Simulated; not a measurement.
# Run report: CdGeAs₂, geometry relaxation (part 1 of 2)

- system: CdGeAs₂ (I-42d, 8 atoms in the cell)
- method: DFT PBE, scalar-relativistic, plane waves, PAW, no spin polarisation

The structure derives from a Materials Project entry. It belongs to a series of runs on one base structure; here: volume × 1.06, shape and atoms relaxed.

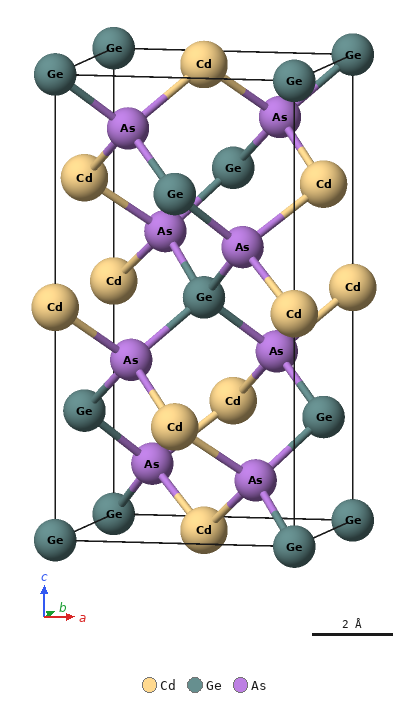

Fig. 1: The structure as given in the input (ball-and-stick view of the cell 2 times as large as that of the calculation, set on its symmetry axes, seen slightly off an axis). An atom can appear more than once, as a periodic image. Near neighbours in the periodic cell (some may lie outside the picture): Cd has 4 As at 2.73 Å; Ge has 4 As at 2.53 Å; As has 2 Cd at 2.73 Å and 2 Ge at 2.53 Å.

## The input
```yaml
crystal:
  lattice:
    - [-3.0807015768, 3.0807015768, 5.8651644574]
    - [3.0807015768, -3.0807015768, 5.8651644574]
    - [3.0807015768, 3.0807015768, -5.8651644574]
  atoms:
    - { symbol: Cd, position: [0.25, 0.75, 0.5] }
    - { symbol: Cd, position: [0.5, 0.5, 0.0] }
    - { symbol: Ge, position: [0.0, 0.0, 0.0] }
    - { symbol: Ge, position: [0.75, 0.25, 0.5] }
    - { symbol: As, position: [0.875, 0.3476889586, 0.9726889586] }
    - { symbol: As, position: [0.6523110414, 0.625, 0.5273110414] }
    - { symbol: As, position: [0.375, 0.9023110414, 0.0273110414] }
    - { symbol: As, position: [0.0976889586, 0.125, 0.4726889586] }
basis:
  ecutwfc: 420
kpoints:
  mp_grid: { grid: [8, 8, 8] }
hamiltonian:
  xc: pbe
scf:
  occupations: { method: gaussian, width: 0.01 }
output:
  forces: true
  stress: true
  eigenvalues: true
relax:
  adjacent_minimum: "off"
  f_tol: 0.01
  max_steps: 30
  cell: { stress_tol: 0.1, fix: [volume] }
```

Run on 2 threads of Oxide Virtual Turin-like (Zen 5), 32 GiB of memory available, shared host.

Launched with:
```bash
dft run input.yaml --threads 2 --pin off --max-ram 5120MiB --backend cpu --events-out ev --progress --plain --runs-dir out
```

## Log
```
Engine: dft, x86_64-unknown-linux-gnu
Pseudopotentials: kind: paw
Pseudopotential: Cd, paw, valence charge 20, recommended cutoff 420 eV (normal), Cd.paw
Pseudopotential: Ge, paw, valence charge 14, recommended cutoff 420 eV (normal), Ge.paw
Pseudopotential: As, paw, valence charge 15, recommended cutoff 420 eV (normal), As.paw
Functional definition: PBE
  parameter kappa = 0.804
  parameter beta = 0.06672455060314922
  exchange = pbe_x(kappa = kappa, mu = beta*pi^2/3)
  correlation = pbe_c(beta = beta)
Crystal: 8 atoms, lattice volume = 222.659 Å³
Basis set: ecut = 420 eV, 4331 PW (Γ), exchange–correlation on 100×100×100 points (8 copies of the dense FFT grid, shifted against one another)
Bands: 77, of which v1, the nominal top of the filled ones, is band 64 counted from 1 (63 counted from 0)
Symmetry: 8 space group operations
Space group: I-42d (ITA 122), of the structure as read, at distance tolerance 6.1e-5 Å
k-points: 59 of 512 (time reversal used)
Non-local potential: Cd, projectors of the file, l = 0: 3, l = 1: 2, l = 2: 2, l = 3: 1
Non-local potential: Ge, projectors of the file, l = 0: 2, l = 1: 2, l = 2: 3, l = 3: 1
Non-local potential: As, projectors of the file, l = 0: 2, l = 1: 2, l = 2: 3, l = 3: 1
PAW form: soft (Blöchl's): semilocal exchange-correlation on the pseudo side does not see the compensation charge
PAW one-centre angular grid: Cd, 590 points (default); XC on 64 Gauss nodes
PAW one-centre angular grid: Ge, 590 points (default); XC on 64 Gauss nodes
PAW one-centre angular grid: As, 590 points (default); XC on 64 Gauss nodes
Initial density: superposition of atomic densities (neutral atoms: chi_scale 0, normalization atom), corrected by the library's trained network
Initial wavefunctions: pseudopotential atomic-orbital guess
Functional: x = pbe(κ = 0.804, μ = 0.2195149727645171), c = pbe(β = 0.06672455060314922)
SCF iter   1: F=—  HF=-44524.085129 eV  |F-HF|=—  |Δ(HF+E_count)|=         —  Δρ=1.24e-3  dr2=6.20e-3  ethr=1.77e-3  ⟨swp⟩=6.0  Hψ=15504  notcnv=0  defer=11
preconditioner: auto → Resta (q_TF=auto, 2.488 Å⁻¹)  ε∞=4.2  [insulator: Δε(μ)=0.110 eV  Ē_g=10.011 eV  σ=0.010 eV  W_gap=1.00  n_scr=60 (ndim 8)  ℏωp=17.9 eV  f_vac=0.152  D(μ)=0.00/eV (n_scr^D=0)  ε∞_Penn≈4.2]
SCF iter   2: F=—  HF=-44524.085853 eV  |F-HF|=—  |Δ(HF+E_count)|=   7.24e-4  Δρ=6.52e-4  dr2=1.54e-3  ethr=4.85e-6  ⟨swp⟩=2.0  Hψ=7113  notcnv=0  defer=439
SCF iter   3: F=—  HF=-44524.085811 eV  |F-HF|=—  |Δ(HF+E_count)|=   4.20e-5  Δρ=1.97e-4  dr2=1.28e-4  ethr=1.20e-6  ⟨swp⟩=3.0  Hψ=8067  notcnv=0  defer=439
SCF iter   4: F=—  HF=-44524.085817 eV  |F-HF|=—  |Δ(HF+E_count)|=   5.22e-6  Δρ=8.98e-5  dr2=2.49e-5  ethr=9.96e-8  ⟨swp⟩=2.0  Hψ=7408  notcnv=0  defer=439
SCF iter   5: F=—  HF=-44524.085815 eV  |F-HF|=—  |Δ(HF+E_count)|=   1.29e-6  Δρ=3.03e-5  dr2=3.43e-6  ethr=1.95e-8  ⟨swp⟩=2.0  Hψ=6221  notcnv=0  defer=439
SCF iter   6: F=—  HF=-44524.085819 eV  |F-HF|=—  |Δ(HF+E_count)|=   3.62e-6  Δρ=1.56e-5  dr2=4.43e-7  ethr=2.68e-9  ⟨swp⟩=2.5  Hψ=7409  notcnv=0  defer=439
SCF iter   7: F=-44524.085819 eV  HF=-44524.085819 eV  |F-HF|=1.29e-7  |Δ(HF+E_count)|=   2.58e-7  Δρ=6.22e-6  dr2=7.01e-8  ethr=7.81e-11  ⟨swp⟩=8.8  Hψ=18579  notcnv=0
SCF 1 converged in 7 iterations: F = -44524.085819 eV  dr2 = 7.01e-8
  greatest PAW one-centre occupation: 1.000 electrons in one spin orbital (limit 2), on the Cd atom at site 1 (counted from 0), in its partial waves of l = 0
relax step   1: F+E_penalty+E_count = -44524.08581938 eV  Δ(F+E_penalty+E_count) = +0.000e0 eV  max|allowed force component| = 1.196e-2 eV/Å  Δτ_max = 0.0000 Å  P = -2.672 GPa  Ω = 222.659 Å³  fix = [volume]  reactions: volume -2.672 GPa  (7 SCF iters, dr2 threshold 1.00e-7 eV, accepted)
Basis set: ecut = 420 eV, 4323 PW (Γ), exchange–correlation on 100×100×100 points (8 copies of the dense FFT grid, shifted against one another)
Initial density: handed on by an earlier stage of this run
Initial wavefunctions: those handed on with the density
iter 1 solved again at ethr=1.71e-8 eV; its pass at ethr=3.10e-3 eV (dr2=2.19e-5 eV) is discarded
SCF iter   1: F=—  HF=-44524.085902 eV  |F-HF|=—  |Δ(HF+E_count)|=         —  Δρ=1.03e-4  dr2=1.69e-5  ethr=1.71e-8  ⟨swp⟩=3.0  Hψ=18131  notcnv=0
preconditioner: auto → Resta (q_TF=auto, 2.488 Å⁻¹)  ε∞=4.2  [insulator: Δε(μ)=0.106 eV  Ē_g=10.003 eV  σ=0.010 eV  W_gap=1.00  n_scr=60 (ndim 8)  ℏωp=17.9 eV  f_vac=0.150  D(μ)=0.00/eV (n_scr^D=0)  ε∞_Penn≈4.2]
SCF iter   2: F=—  HF=-44524.085905 eV  |F-HF|=—  |Δ(HF+E_count)|=   3.24e-6  Δρ=5.75e-5  dr2=5.30e-6  ethr=1.32e-8  ⟨swp⟩=1.1  Hψ=4551  notcnv=0
SCF iter   3: F=—  HF=-44524.085872 eV  |F-HF|=—  |Δ(HF+E_count)|=   3.24e-5  Δρ=9.81e-6  dr2=2.02e-7  ethr=4.14e-9  ⟨swp⟩=2.0  Hψ=7119  notcnv=0
SCF iter   4: F=—  HF=-44524.085872 eV  |F-HF|=—  |Δ(HF+E_count)|=   1.44e-8  Δρ=3.35e-6  dr2=3.14e-8  ethr=1.58e-10  ⟨swp⟩=2.0  Hψ=8043  notcnv=0
SCF iter   5: F=-44524.085872 eV  HF=-44524.085872 eV  |F-HF|=6.27e-9  |Δ(HF+E_count)|=   1.42e-8  Δρ=1.46e-6  dr2=6.18e-9  ethr=6.99e-12  ⟨swp⟩=4.0  Hψ=15541  notcnv=0
SCF 2 converged in 5 iterations: F = -44524.085872 eV  dr2 = 6.18e-9
relax step   2: F+E_penalty+E_count = -44524.08587242 eV  Δ(F+E_penalty+E_count) = -5.304e-5 eV  max|allowed force component| = 6.175e-3 eV/Å  Δτ_max = 0.0022 Å  P = -2.665 GPa  Ω = 222.659 Å³  energy of the carried Pulay correction = +3.596e-15 eV  fix = [volume]  reactions: volume -2.665 GPa  (5 SCF iters, dr2 threshold 8.94e-9 eV, accepted)
Initial wavefunctions: pseudopotential atomic-orbital guess (no wavefunctions were taken with the density)
iter 1 solved again at ethr=6.86e-8 eV; its pass at ethr=3.10e-3 eV (dr2=8.78e-5 eV) is discarded
SCF iter   1: F=—  HF=-44524.085235 eV  |F-HF|=—  |Δ(HF+E_count)|=         —  Δρ=9.43e-5  dr2=4.13e-7  ethr=6.86e-8  ⟨swp⟩=3.1  Hψ=27169  notcnv=0
SCF iter   2: F=—  HF=-44524.085699 eV  |F-HF|=—  |Δ(HF+E_count)|=   4.63e-4  Δρ=4.76e-5  dr2=1.07e-7  ethr=3.22e-10  ⟨swp⟩=2.0  Hψ=6173  notcnv=0
SCF iter   3: F=—  HF=-44524.085869 eV  |F-HF|=—  |Δ(HF+E_count)|=   1.70e-4  Δρ=9.64e-7  dr2=1.08e-9  ethr=8.35e-11  ⟨swp⟩=2.0  Hψ=6072  notcnv=0
SCF iter   4: F=—  HF=-44524.085869 eV  |F-HF|=—  |Δ(HF+E_count)|=   4.95e-8  Δρ=3.36e-7  dr2=4.91e-10  ethr=1.00e-12  ⟨swp⟩=4.0  Hψ=15627  notcnv=0
SCF iter   5: F=-44524.085869 eV  HF=-44524.085869 eV  |F-HF|=1.89e-10  |Δ(HF+E_count)|=  5.53e-10  Δρ=1.72e-7  dr2=1.40e-10  ethr=1.00e-12  ⟨swp⟩=4.0  Hψ=13848  notcnv=0
SCF 3 converged in 5 iterations: F = -44524.085869 eV  dr2 = 1.40e-10
relax step   3: F+E_penalty+E_count = -44524.08586896 eV  Δ(F+E_penalty+E_count) = +3.461e-6 eV  max|allowed force component| = 6.167e-3 eV/Å  Δτ_max = 0.0000 Å  P = -2.665 GPa  Ω = 222.659 Å³  fix = [volume]  reactions: volume -2.665 GPa  stress off target by 7.75e-3 GPa on what of the cell is left free  SCF on the basis re-selected at this cell (its energy is not comparable with the rows above)  (5 SCF iters)
```

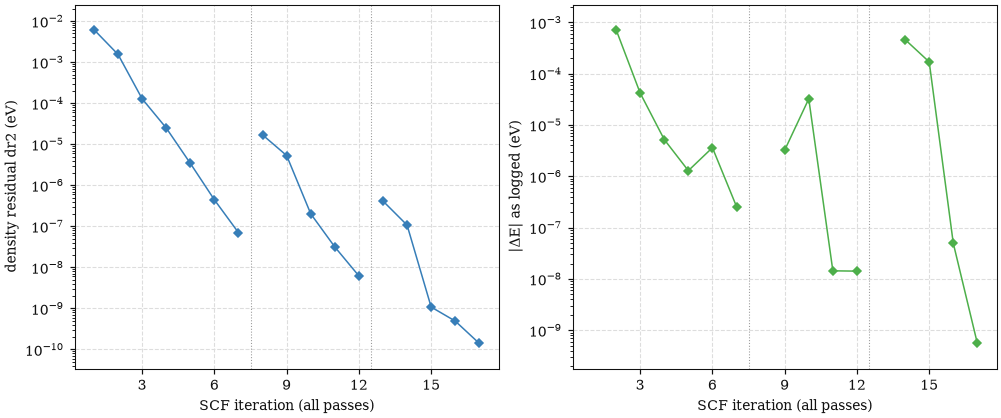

Fig. 2: Convergence of the self-consistent field: density residual dr2 and size of the energy change against the SCF iteration. The dotted lines part the SCF passes of the relaxation: geometry steps, rejected trials and re-solves on a re-selected basis. The passes take 7, 5 and 5 iterations.

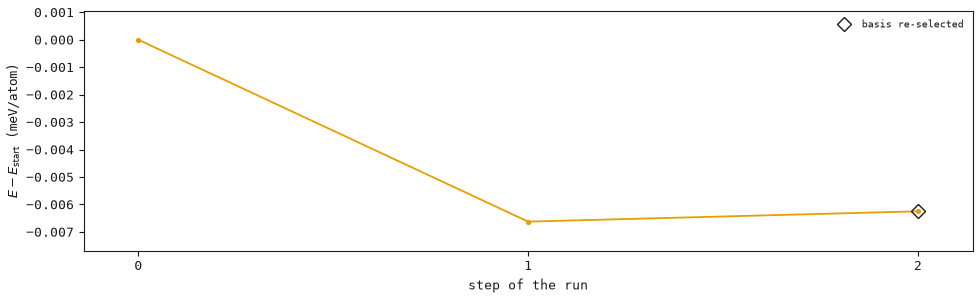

Fig. 3: Progress of the relaxation, step by step (the first geometry is step 0 here and step 1 in the log). No atom moves by more than 0.005 Å relative to the cell. The space group stays I-42d (No. 122). The energy falls by next to nothing (0.0 meV per atom) in 1 geometry step. Largest force component: 0.012 eV/Å at the start, 0.0062 eV/Å at the end. Pressure: −2.67 GPa at the start and −2.67 GPa at the end. A last SCF at the same geometry on a re-selected plane-wave basis shifts the energy by +0.0 meV per atom.

```
basis re-selected at this cell: Δ(F+E_penalty+E_count) = +3.461e-6 eV, ΔP = +0.000 GPa vs the last step (what re-selecting the basis moved, of the pressure what is left beyond the Pulay correction that the steps carried, after the strain that the cell walked since its last selection, with what the two solves' SCF thresholds leave and, on support functions, any second-order correction that the steps lacked; it is no measure of the basis error at this ecutwfc). This SCF's stress stands 7.75e-3 GPa from its target on what of the cell is left free (relax.cell.stress_tol is 1.00e-1 GPa) and its largest allowed force component is 6.17e-3 eV/Å (relax.f_tol is 1.00e-2 eV/Å): within both
SCF converged after 5 iterations
Free energy (F): -44524.085869 eV
Harris-Foulkes:  -44524.085869 eV  (|F-HF|=1.89e-10)
Internal energy: -44524.085869 eV  (E = F + TS)
E sigma→0 (E₀):  -44524.085869 eV
Fermi energy:    7.260318 eV
--- Per-component energies (eV) ---
  E_band       = -2463.858638
  E_kinetic    = 1635.036012
  E_local      = -20745.566462  (includes V_loc(G=0)·N_el)
  E_nonlocal   = -1781.129958
  E_hartree    = 10042.686997
  E_xc         = -816.609688
  E_vxc        = -882.819946  (∫ρ·V_xc dr)
  E_paw        = -19545.138477  (= ΣΔE_a)
  E_vpaw       = -774.753838  (= ΣTr[D̂ρ^β])
  E_aug_tail   = 0.000737  (compensation charges beyond the density's cutoff)
  E_ewald      = -13313.365030
  E_smearing   = -0.000000  (= −TS)
  E_closure    = -0.000000  (closes the sum)
  Σ components = -44524.085869   (vs F -44524.085869, Δ=0.00e0)
--- Forces (eV/Å), atoms counted from 1 ---
  atom   1  Cd    -0.00000000    -0.00000000     0.00000000
  atom   2  Cd    -0.00000000     0.00000000    -0.00000000
  atom   3  Ge     0.00000000     0.00000000    -0.00000000
  atom   4  Ge     0.00000000    -0.00000000     0.00000000
  atom   5  As     0.00616708     0.00000000     0.00000000
  atom   6  As     0.00000000    -0.00616708     0.00000000
  atom   7  As    -0.00616708    -0.00000000     0.00000000
  atom   8  As    -0.00000000     0.00616708     0.00000000
  max |Σ_I F_I| component: 5.20e-18 eV/Å
```

The PBE fixed-volume relaxation behind this (8 atoms in its input) needed 91 s on 2 threads of virtual AMD Turin (Zen 5). The machine was shared, so the time is rough. The program was a development build.
